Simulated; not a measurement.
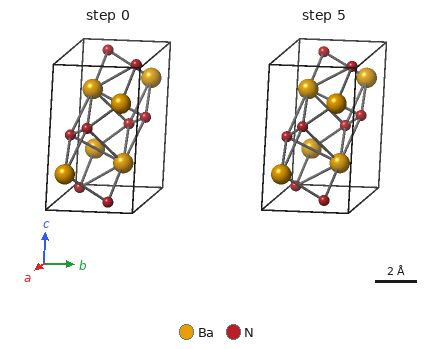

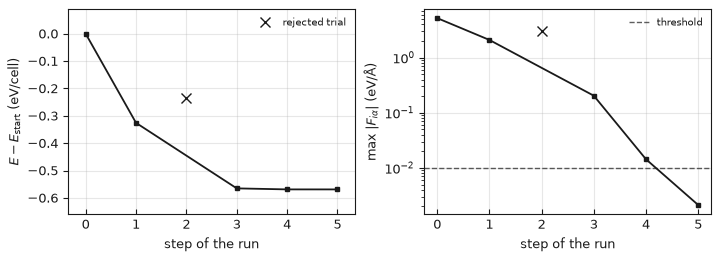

First and last geometry of a relaxation of a crystal of BaN2 (set up in C2/c), with the history of the run. The picture is a ball-and-stick view of the conventional cell (2 times the calculation's cell), seen slightly off an axis. Lengths and directions refer to the drawn axes.

Case: the database's cell, atoms relaxed.

All numbers below come from DFT r2SCAN, scalar-relativistic, plane waves, PAW.

Input
```yaml
crystal:
  lattice:
    - [3.5856, -2.1973, 0.0]
    - [3.5856, 2.1973, 0.0]
    - [-1.8562701881, 0.0, 6.9940582946]
  atoms:
    - { symbol: Ba, position: [0.8016, 0.1984, 0.25] }
    - { symbol: Ba, position: [0.1984, 0.8016, 0.75] }
    - { symbol: "N", position: [0.148, 0.434, 0.032] }
    - { symbol: "N", position: [0.566, 0.852, 0.468] }
    - { symbol: "N", position: [0.852, 0.566, 0.968] }
    - { symbol: "N", position: [0.434, 0.148, 0.532] }
basis:
  ecutwfc: 500
kpoints:
  mp_grid: { grid: [10, 10, 6] }
hamiltonian:
  xc: r2scan
scf:
  occupations: { method: gaussian, width: 0.1 }
output:
  forces: true
  stress: true
  eigenvalues: true
relax:
  adjacent_minimum: "off"
  f_tol: 0.01
  max_steps: 40
```

Run as
```bash
dft run input.yaml --threads 1 --pin off --max-ram 2560MiB --backend cpu --events-out ev --progress --plain --runs-dir out
```

**What do the curves and the structures tell?**

It converged. The largest moves, 0.094 Å, are those of N3, N4, N5 and N6. N6 goes roughly along [1 −1 3]. Largest moves by element: N 0.094 Å, Ba 0.025 Å. The lattice vectors keep their values. Some distances before and after: Ba1–N5 2.930 → 3.022 Å, N3–N5 1.142 → 1.218 Å, Ba1–N3 2.709 → 2.644 Å, Ba1–N3 (another image) 3.079 → 3.036 Å. Bond angles that change, for instance: Ba1–N3–N5 168.6° → 178.3°, Ba2–N3–N5 86.5° → 79.1°, Ba1–N3–N5 71.8° → 77.7°. The space group stays C2/c (No. 15). Over 4 accepted moves (5 points after the start) the energy falls by 0.569 eV per cell of the calculation. The largest force component goes from 5.2 to 0.0021 eV/Å. The line search rejected the trial step at point 2 of the run, counted from 0.

Time and hardware: the r2SCAN relaxation behind this (6 atoms in its input) needed 14 min of wall time on one thread of Arm Neoverse N1, with a peak memory of 0.89 GiB. The host was shared with other jobs. The program was a development build.
